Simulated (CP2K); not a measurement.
# Single-point calculation of K$_{4}$BeAs$_{2}$

K$_{4}$BeAs$_{2}$ (R-3m, 7 atoms in the cell), computed with DFT, PBE, Gaussian and plane waves, basis DZVP-MOLOPT-SR-GTH, GTH potentials (CP2K 2026.2).

The structure derives from an entry of the Crystallography Open Database. The geometry comes from this level: r2SCAN (a point of a series of volumes). It belongs to a series of runs on one base structure; here: volume +12%.

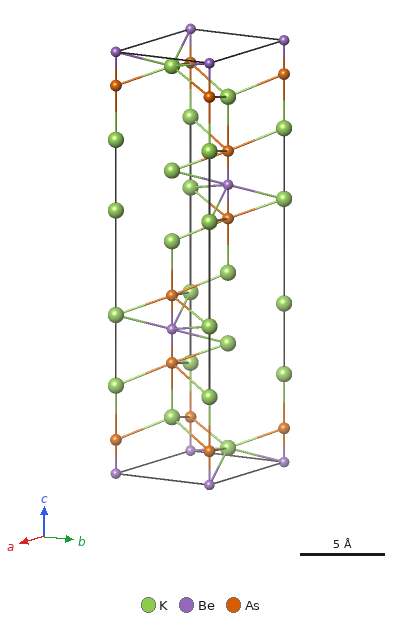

*The input geometry (ball-and-stick view of the cell 3 times as large as that of the calculation, set on its symmetry axes, seen at an oblique angle). An atom can appear more than once, as a periodic image.*

### Summary

| quantity | value |
| --- | --- |
| outcome | converged |
| space group (tolerance 0.01 Å) | R-3m (166) |
| free energy | −3821.3210 eV |
| pressure | −1.26 GPa |
| largest force (length of the vector) | 0.358 eV/Å |
| hardware | 2 threads of Arm Neoverse V2, 24 GiB of memory available, shared host |
| wall time | 56 s (CPU time 100 s) |
| peak memory | 1.5 GiB |

### The input
```
&GLOBAL
 PROJECT run
 RUN_TYPE ENERGY_FORCE
 PRINT_LEVEL LOW
&END GLOBAL
&FORCE_EVAL
 METHOD QS
 STRESS_TENSOR ANALYTICAL
 &DFT
  BASIS_SET_FILE_NAME BASIS_MOLOPT
  POTENTIAL_FILE_NAME GTH_POTENTIALS
  &QS
   EXTRAPOLATION USE_GUESS
  &END QS
  &MGRID
   CUTOFF 500
   REL_CUTOFF 50
  &END MGRID
  &XC
   &XC_FUNCTIONAL PBE
   &END XC_FUNCTIONAL
  &END XC
  &KPOINTS
   SCHEME MONKHORST-PACK 5 5 5
   SYMMETRY F
   FULL_GRID F
  &END KPOINTS
  &SCF
   ADDED_MOS 13
   EPS_SCF 1e-6
   MAX_SCF 80
   &DIAGONALIZATION
   &END DIAGONALIZATION
   &MIXING
    METHOD BROYDEN_MIXING
    ALPHA 0.3
   &END MIXING
   &SMEAR
    METHOD FERMI_DIRAC
    ELECTRONIC_TEMPERATURE [K] 232
   &END SMEAR
   &PRINT
    &ITERATION_INFO
    &END ITERATION_INFO
   &END PRINT
  &END SCF
 &END DFT
 &SUBSYS
  &CELL
   A 9.57715509 0.00000000 0.00000000
   B 7.76387559 5.60750705 0.00000000
   C 7.76387559 2.51057667 5.01409415
  &END CELL
  &COORD
   SCALED
   K 0.37602553 0.37602553 0.37602553
   K 0.62397447 0.62397447 0.62397447
   K 0.20853903 0.20853903 0.20853903
   K 0.79146097 0.79146097 0.79146097
   Be -0.00000000 -0.00000000 -0.00000000
   As 0.08002164 0.08002164 0.08002164
   As 0.91997836 0.91997836 0.91997836
  &END COORD
  &KIND K
   BASIS_SET DZVP-MOLOPT-SR-GTH
   POTENTIAL GTH-PBE
  &END KIND
  &KIND Be
   BASIS_SET DZVP-MOLOPT-SR-GTH
   POTENTIAL GTH-PBE
  &END KIND
  &KIND As
   BASIS_SET DZVP-MOLOPT-SR-GTH
   POTENTIAL GTH-PBE
  &END KIND
 &END SUBSYS
 &PRINT
  &STRESS_TENSOR
  &END STRESS_TENSOR
  &FORCES
  &END FORCES
 &END PRINT
&END FORCE_EVAL
```

Launched with:
```bash
cp2k.psmp -i run.inp
```

### Log
```
40me4q

 CP2K| version string:                                       CP2K version 2026.2
 CP2K|            -lib tblite libvori libbqb
 CP2K| Input file name                                                   run.inp

 GLOBAL| Force Environment number                                              1
 GLOBAL| Cholesky decomposition library                                ScaLAPACK
 GLOBAL| Direct generalized diagonalization requested                          F
 GLOBAL| Matrix multiplication library                                 ScaLAPACK

 GENERATE|  Preliminary Number of Bonds generated:                             0
 GENERATE|  Achieved consistency in connectivity generation.

 *******************************************************************************
 *******************************************************************************
 **                                                                           **
 **     #####                         ##              ##                      **
 **    ##   ##            ##          ##              ##                      **
 **   ##     ##                       ##            ######                    **
 **   ##     ##  ##   ##  ##   #####  ##  ##   ####   ##    #####    #####    **
 **   ##     ##  ##   ##  ##  ##      ## ##   ##      ##   ##   ##  ##   ##   **
 **   ##  ## ##  ##   ##  ##  ##      ####     ###    ##   ######   ######    **
 **    ##  ###   ##   ##  ##  ##      ## ##      ##   ##   ##       ##        **
 **     #######   #####   ##   #####  ##  ##  ####    ##    #####   ##        **
 **           ##                                                    ##        **
 **                                                                           **
 **                                                ... make the atoms dance   **
 **                                                                           **
 **                      J. Chem. Phys. 152, 194103 (2020)                    **
 **                                                                           **
 *******************************************************************************

 TOTAL NUMBERS AND MAXIMUM NUMBERS

  Total number of            - Atomic kinds:                                   3
                             - Atoms:                                          7
                             - Shell sets:                                     7
                             - Shells:                                        38
                             - Primitive Cartesian functions:                 38
                             - Cartesian basis functions:                     94
                             - Spherical basis functions:                     88

  Maximum angular momentum of- Orbital basis functions:                        2
                             - Local part of the GTH pseudopotential:          6
                             - Non-local part of the GTH pseudopotential:      4

 SCF PARAMETERS         Density guess:                                    ATOMIC
                        --------------------------------------------------------
                        max_scf:                                              80
                        max_scf_history:                                       0
                        max_diis:                                              4
                        --------------------------------------------------------
                        eps_scf:                                        1.00E-06
                        eps_scf_history:                                0.00E+00
                        eps_diis:                                       1.00E-01
                        eps_eigval:                                     1.00E-05
                        --------------------------------------------------------
                        level_shift [a.u.]:                             0.000000
                        added MOs                                        13    0
                        --------------------------------------------------------
                        Mixing method:                            BROYDEN_MIXING
                                                charge density mixing in g-space
                        --------------------------------------------------------
                        Smear method:                                FERMI_DIRAC
                        Electronic temperature [K]:                        232.0
                        Electronic temperature [a.u.]:                  7.35E-04
                        Accuracy threshold:                             1.00E-10
                        --------------------------------------------------------
                        No outer SCF

 Extrapolation method: initial_guess

 Number of electrons:                                                         50
 Number of occupied orbitals:                                                 25
 Number of molecular orbitals:                                                38

 Number of orbital functions:                                                 88
 Number of independent orbital functions:                                     88

 SCF WAVEFUNCTION OPTIMIZATION

  ------------------------------------------------------------------------------
     1 NoMix/Diag. 0.30E+00    2.2     1.41493519      -140.6012186309 -1.41E+02
     2 Broy./Diag. 0.30E+00    3.3     0.13656356      -139.7838275659  8.17E-01
     3 Broy./Diag. 0.30E+00    3.4     0.14425794      -140.2106473638 -4.27E-01
     4 Broy./Diag. 0.30E+00    3.3     0.01750134      -140.4564837956 -2.46E-01
     5 Broy./Diag. 0.30E+00    3.4     0.01269425      -140.4245294739  3.20E-02
     6 Broy./Diag. 0.30E+00    3.4     0.00471295      -140.4425227922 -1.80E-02
     7 Broy./Diag. 0.30E+00    3.4     0.00105913      -140.4291502526  1.34E-02
     8 Broy./Diag. 0.30E+00    3.4     0.00048310      -140.4296419404 -4.92E-04
     9 Broy./Diag. 0.30E+00    3.4     0.00024351      -140.4300718228 -4.30E-04
    10 Broy./Diag. 0.30E+00    3.4     0.00002981      -140.4307030389 -6.31E-04
    11 Broy./Diag. 0.30E+00    3.4     0.00002112      -140.4309275635 -2.25E-04
    12 Broy./Diag. 0.30E+00    3.4     0.00001224      -140.4310132522 -8.57E-05
    13 Broy./Diag. 0.30E+00    3.4     0.00000289      -140.4309880811  2.52E-05
    14 Broy./Diag. 0.30E+00    3.4     0.00000285      -140.4309702980  1.78E-05
    15 Broy./Diag. 0.30E+00    3.4     0.00000077      -140.4309600363  1.03E-05

  *** SCF run converged in    15 steps ***

  Electronic density on regular grids:        -49.9999999996        0.0000000004
  Core density on regular grids:               49.9999999951       -0.0000000049
  Total charge density on r-space grids:       -0.0000000045
  Total charge density g-space grids:          -0.0000000045

  Overlap energy of the core charge distribution:               0.00000000034662
  Self energy of the core charge distribution:               -269.50902414088978
  Core Hamiltonian energy:                                     60.31557732792734
  Hartree energy:                                              92.09398547321987
  Exchange-correlation energy:                                -23.33149869687816
  Electronic entropic energy:                                  -0.00000000002314
  Fermi energy:                                                 0.08238360678442

  Total energy:                                              -140.43096003629722
  Total energy (extrapolated to T->0):                       -140.43096003628565

 ENERGY| Total FORCE_EVAL ( QS ) energy [hartree]           -140.430957770472872

 FORCES| Atomic forces [hartree/bohr]
 FORCES|   Atom     x               y               z               |f|
 FORCES|      1  1.24657137E-03  4.03104311E-04  2.48977968E-04   1.33357538E-03
 FORCES|      2 -1.24657042E-03 -4.03100689E-04 -2.48978313E-04   1.33357346E-03
 FORCES|      3  1.64254092E-04  5.31246535E-05  3.27982197E-05   1.75719545E-04
 FORCES|      4 -1.64263163E-04 -5.31216409E-05 -3.28125263E-05   1.75729785E-04
 FORCES|      5  1.22661298E-08  1.93824724E-09 -4.98357031E-09   1.33809834E-08
 FORCES|      6 -6.50844010E-03 -2.10460332E-03 -1.29988926E-03   6.96267619E-03
 FORCES|      7  6.50843609E-03  2.10459480E-03  1.29990891E-03   6.96267353E-03
 FORCES| Sum     1.22066040E-10  5.12257298E-11  1.28676050E-11
 FORCES| Total atomic force                                       1.33002890E-10

 STRESS| Analytical stress tensor [bar]
 STRESS|                        x                   y                   z
 STRESS|      x       -1.59085465681E+04  -1.73855111340E+03  -1.07384482146E+03
 STRESS|      y       -1.73855111340E+03  -1.10943585890E+04  -3.47258202025E+02
 STRESS|      z       -1.07384482146E+03  -3.47258202025E+02  -1.07465795624E+04
 STRESS| 1/3 Trace                                            -1.25831615732E+04
 STRESS| Determinant                                          -1.85082152478E+12

 STRESS| Eigenvectors and eigenvalues of the analytical stress tensor [bar]
 STRESS|                        1                   2                   3
 STRESS| Eigenvalues  -1.66852208151E+04  -1.05321676809E+04  -1.05320962235E+04
 STRESS|      x           0.934758990733     -0.329887019585     -0.131909755338
 STRESS|      y           0.302271778071      0.933548332953     -0.192663650498
 STRESS|      z           0.186701369641      0.140221483199      0.972358233484
```

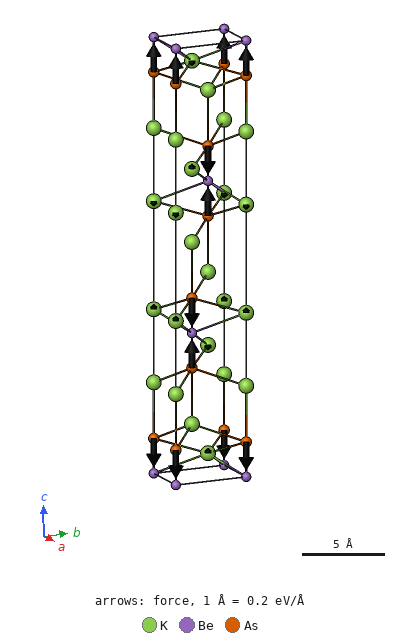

*Forces on the atoms as black arrows (ball-and-stick view of the cell 3 times as large as that of the calculation, set on its symmetry axes, seen slightly off an axis); the smallest are left out.*

The largest act on As6, As7 (0.36 eV/Å). Atoms are counted from 1 in the order of the input and aren't labelled in the picture. The geometry is not a stationary point of this energy.
